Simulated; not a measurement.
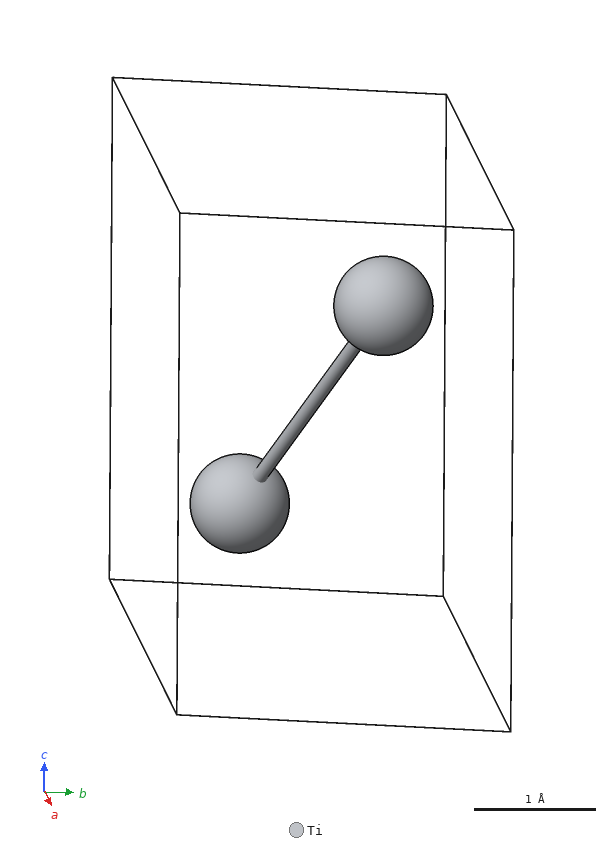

The crystal in a ball-and-stick representation, seen from a general direction. The conventional unit cell is outlined; an atom on or near a face, edge or corner is repeated at each equivalent position. Cell: a = 2.832 Å, b = 2.883 Å, c = 4.593 Å, α = 85.26°, β = 88.40°, γ = 62.44°.

Describe the crystal.

- The element is titanium.
- It belongs to space group P-1 (No. 2) and has a primitive triclinic lattice.
- The cell holds two atoms.
- Around each Ti lie twelve Ti in a distorted anticuboctahedral arrangement at about 2.7 to 3.0 Å.
- The bonds build a three-dimensional framework.

The structure was taken from a structure listed in the Materials Project. The cell was then strained or its atoms displaced on purpose. It was run through an electronic-structure code as a DFT input.

The LDA single point behind this (6 atoms in its input) took 8.5 s (wall time) on 8 threads of Intel Xeon Platinum 8259CL (Skylake/Cascade Lake), with a peak memory of 1.1 GiB. The host was shared with other jobs. The program was a development build.
